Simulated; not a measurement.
Here is a crystal structure:

```
CELL_PARAMETERS angstrom
3.57792 0.00000 0.00000
0.00000 3.57792 0.00000
0.00000 0.00000 3.57792
ATOMIC_POSITIONS crystal
Ni 0.50000 0.00000 0.50000
Ni 0.00000 0.50000 0.50000
Ni 0.50000 0.50000 0.00000
Ge 0.00000 0.00000 0.00000
```

### Interpret the file: composition, symmetry and coordination.

Formula: Ni$_{3}$Ge. The structure has Pm-3m (No. 221) symmetry and a primitive cubic lattice. It belongs to the family called Cu₃Au (L1₂) type. One cell contains 3 Ni, 1 Ge, 4 atoms in all. Each Ni has eight Ni and four Ge in a cuboctahedral arrangement (2.53 Å to Ni, 2.53 Å to Ge). Ge bonds to twelve Ni in a cuboctahedral arrangement at 2.53 Å. The bonds build a three-dimensional framework.

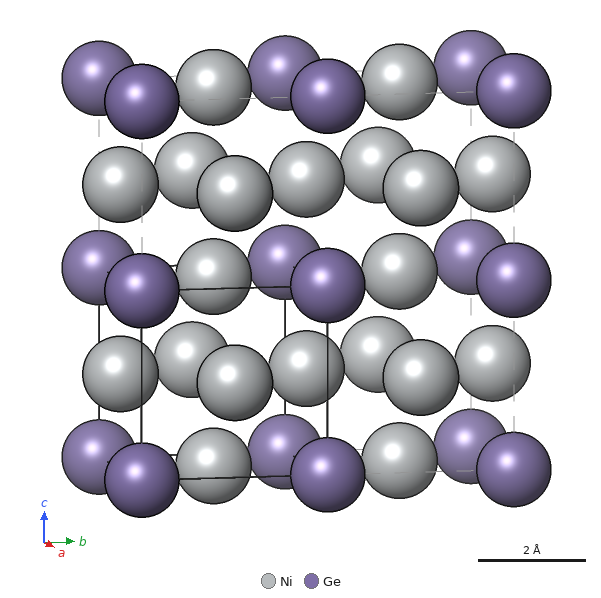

A spheres-only rendering, viewed slightly off an axis. The conventional unit cell (solid box) is repeated to 1×2×2 cells. Colours: nickel light grey, germanium purple.

Starting structure: a structure listed in the Materials Project. Earlier steps of the study may have refined or changed the cell and positions. It was run through an electronic-structure code as a DFT input.

Time and hardware: the PBE single point behind this (4 atoms in its input) took 6.5 s (wall time) on one thread of Intel Xeon 6975P-C (Granite Rapids), with a peak memory of 0.49 GiB. The host was shared with other jobs. The program was a development build.
